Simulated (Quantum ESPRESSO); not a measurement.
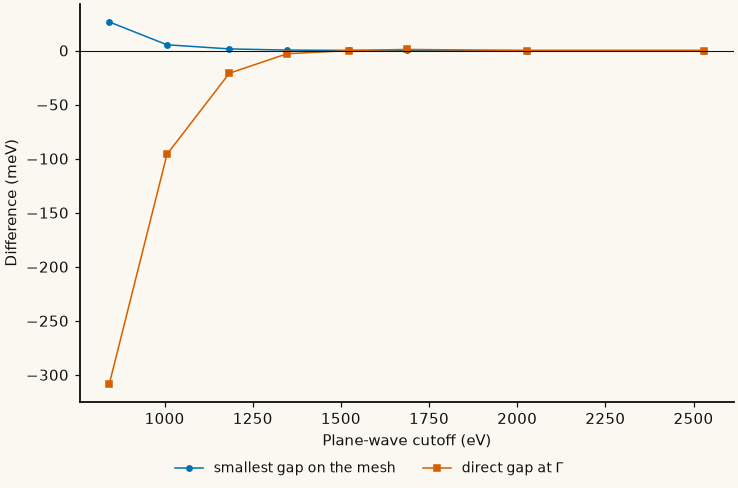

Gaps of antifluorite-type Mg2Ge, space group Fm-3m, 3 atoms in the primitive cell (cubic a = 6.378 Å) as the plane-wave cutoff is raised, all else fixed. The plot shows differences from the last run. Method: LDA, PseudoDojo 0.4.1 SR LDA stringent, no spin polarisation, no spin-orbit coupling, 7×7×7 k mesh, Fermi-Dirac smearing of 0.14 eV (Quantum ESPRESSO 7.5).

### How well are these gaps converged with the plane-wave cutoff?

The smallest gap on the mesh starts +26 meV from the last run and stays within 10 meV of it from 1007 eV on. The direct gap at Γ starts −308 meV from the last run and stays within 10 meV of it from 1347 eV on.

```
plane-wave cutoff  smallest gap on the mesh (eV)  direct gap at Γ (eV)
         843.6 eV                          0.306                 0.593
          1007 eV                          0.285                 0.805
          1184 eV                          0.281                 0.880
          1347 eV                          0.280                 0.898
          1524 eV                          0.280                 0.901
          1687 eV                          0.280                 0.902
          2027 eV                          0.280                 0.901
          2531 eV                          0.280                 0.901
```

Spin-orbit coupling is left out, which matters for Ge. LDA, GGA and most meta-GGA functionals understate gaps.

Timing: 8 timed runs behind this (LDA single point; inputs of 3 atoms) needed 33 s to 3.8 min of wall time each (median 82 s), on one thread of Arm Neoverse V1. Launch command: `OMP_NUM_THREADS=1 pw.x -in pw.in > pw.out`. The hosts were shared, so the times are rough.
